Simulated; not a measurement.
BW16S32 (cell with a defect)

Input

```
crystal:
  lattice:
    - [0.0, 7.3617871012, -7.4744493329]
    - [6.3754946469, -3.6808935506, -7.4744493329]
    - [-6.3754946469, -3.6808935506, -7.4744493329]
  atoms:
    - { symbol: W, position: [0.9993225508, 0.2493225508, 0.7493225508] }
    - { symbol: W, position: [0.2493225508, 0.9993225508, 0.7493225508] }
    - { symbol: W, position: [0.4993225508, 0.7493225508, 0.7493225508] }
    - { symbol: W, position: [0.9993225508, 0.4993225508, 0.4993225508] }
    - { symbol: W, position: [0.7493225508, 0.4993225508, 0.7493225508] }
    - { symbol: W, position: [0.2493225508, 0.2493225508, 0.4993225508] }
    - { symbol: W, position: [0.4993225508, 0.9993225508, 0.4993225508] }
    - { symbol: W, position: [0.9993225508, 0.7493225508, 0.2493225508] }
    - { symbol: W, position: [0.7493225508, 0.7493225508, 0.4993225508] }
    - { symbol: W, position: [0.2493225508, 0.4993225508, 0.2493225508] }
    - { symbol: W, position: [0.4993225508, 0.2493225508, 0.2493225508] }
    - { symbol: W, position: [0.9993225508, 0.9993225508, 0.9993225508] }
    - { symbol: W, position: [0.7493225508, 0.9993225508, 0.2493225508] }
    - { symbol: W, position: [0.2493225508, 0.7493225508, 0.9993225508] }
    - { symbol: W, position: [0.4993225508, 0.4993225508, 0.9993225508] }
    - { symbol: W, position: [0.7493225508, 0.2493225508, 0.9993225508] }
    - { symbol: S, position: [0.5959257293, 0.8459257293, 0.3459257293] }
    - { symbol: S, position: [0.8459257293, 0.5959257293, 0.3459257293] }
    - { symbol: S, position: [0.0959257293, 0.3459257293, 0.3459257293], spin: 0.143 }
    - { symbol: S, position: [0.5959257293, 0.0959257293, 0.0959257293] }
    - { symbol: S, position: [0.3459257293, 0.0959257293, 0.3459257293], spin: 0.143 }
    - { symbol: S, position: [0.8459257293, 0.8459257293, 0.0959257293] }
    - { symbol: S, position: [0.0959257293, 0.5959257293, 0.0959257293] }
    - { symbol: S, position: [0.5959257293, 0.3459257293, 0.8459257293] }
    - { symbol: S, position: [0.3459257293, 0.3459257293, 0.0959257293], spin: 0.143 }
    - { symbol: S, position: [0.8459257293, 0.0959257293, 0.8459257293] }
    - { symbol: S, position: [0.0959257293, 0.8459257293, 0.8459257293] }
    - { symbol: S, position: [0.5959257293, 0.5959257293, 0.5959257293] }
    - { symbol: S, position: [0.3459257293, 0.5959257293, 0.8459257293] }
    - { symbol: S, position: [0.8459257293, 0.3459257293, 0.5959257293] }
    - { symbol: S, position: [0.0959257293, 0.0959257293, 0.5959257293] }
    - { symbol: S, position: [0.3459257293, 0.8459257293, 0.5959257293] }
    - { symbol: S, position: [0.7360517199, 0.9860517199, 0.4860517199] }
    - { symbol: S, position: [0.9860517199, 0.7360517199, 0.4860517199] }
    - { symbol: S, position: [0.2360517199, 0.4860517199, 0.4860517199] }
    - { symbol: S, position: [0.7360517199, 0.2360517199, 0.2360517199] }
    - { symbol: S, position: [0.4860517199, 0.2360517199, 0.4860517199] }
    - { symbol: S, position: [0.9860517199, 0.9860517199, 0.2360517199], spin: 0.143 }
    - { symbol: S, position: [0.2360517199, 0.7360517199, 0.2360517199] }
    - { symbol: S, position: [0.7360517199, 0.4860517199, 0.9860517199] }
    - { symbol: S, position: [0.4860517199, 0.4860517199, 0.2360517199] }
    - { symbol: S, position: [0.9860517199, 0.2360517199, 0.9860517199], spin: 0.143 }
    - { symbol: S, position: [0.2360517199, 0.9860517199, 0.9860517199], spin: 0.143 }
    - { symbol: S, position: [0.7360517199, 0.7360517199, 0.7360517199] }
    - { symbol: S, position: [0.4860517199, 0.7360517199, 0.9860517199] }
    - { symbol: S, position: [0.9860517199, 0.4860517199, 0.7360517199] }
    - { symbol: S, position: [0.2360517199, 0.2360517199, 0.7360517199] }
    - { symbol: S, position: [0.4860517199, 0.9860517199, 0.7360517199] }
    - { symbol: B, position: [0.1640625, 0.1640625, 0.171875], spin: 0.143 }
  host:
    lattice:
      - [1.5938736617, 0.9202233877, 7.4744493329]
      - [-1.5938736617, 0.9202233877, 7.4744493329]
      - [0.0, -1.8404467753, 7.4744493329]
    atoms:
      - { symbol: W, position: [0.0006774492, 0.0006774492, 0.0006774492] }
      - { symbol: S, position: [0.4040742707, 0.4040742707, 0.4040742707] }
      - { symbol: S, position: [0.2639482801, 0.2639482801, 0.2639482801] }
basis:
  ecutwfc: 420
  xc_grid: 2
kpoints:
  mp_grid: { grid: [2, 2, 2], shift: [0.5, 0.5, 0.5] }
hamiltonian:
  xc: pbe
scf:
  occupations: { method: gaussian, width: 0.01 }
output:
  forces: true
  stress: false
  eigenvalues: true
  populations: true
  charged_corrections:
    defect_position: [0.1640625, 0.1640625, 0.171875]
    epsilon: [[11.5894, 0.0, 0.0], [0.0, 11.5894, 0.0], [0.0, 0.0, 3.2072]]
  write_density: true
  write_potential: true
  elf: true
  volumetric_format: npy
magnetization:
  spin_polarized: true
relax:
  adjacent_minimum: "off"
  f_tol: 0.025
  max_steps: 45
```

Command:

```sh
dft run input.yaml --threads 4 --pin off --max-ram 10240MiB --backend cpu --events-out ev --progress --plain --runs-dir out
```

The fields are those of the run's last geometry, not of the input's.

Spin-polarised.

The calculation used DFT PBE, scalar-relativistic, plane waves, PAW.

What will maps of the valence pseudo-density and electron localisation function show?

Answer. B–S (2.15 Å): ρ is about 0.63 e/Å³ halfway, with its minimum of 0.56 e/Å³ about 0.9 Å from B; the ELF peaks at about 0.85 between the atoms; a covalent bond.
W–S (2.42 Å): ρ is about 0.62 e/Å³ halfway; the ELF peaks at about 0.85 in the valence shell of S, 0.8 Å from its nucleus, and is about 0.50 at the midpoint.
W–S (2.53 Å): the density is about 0.47 e/Å³ at the midpoint; the ELF peaks at about 0.80 in the valence shell of S, 0.8 Å from its nucleus, and is about 0.40 at the midpoint.

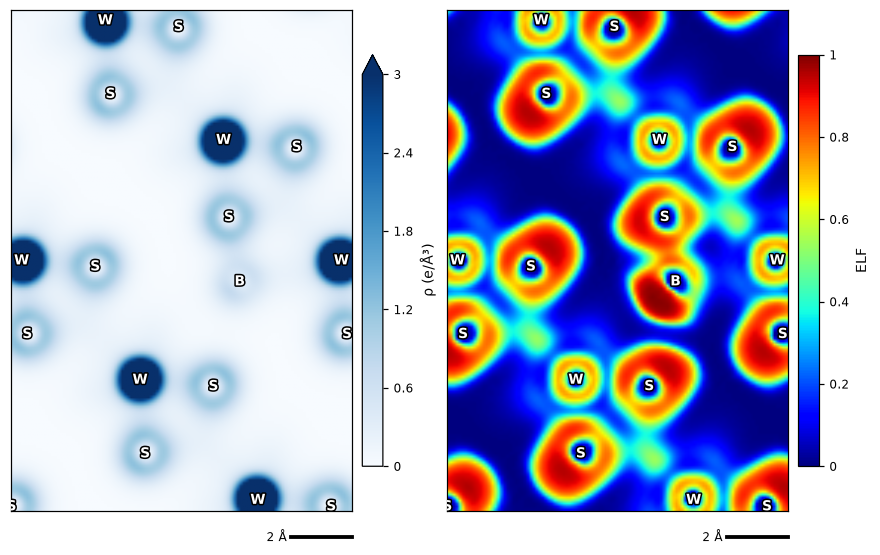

Computed valence pseudo-density and electron localisation function on the (101̄) plane of the calculation cell, in this order. 
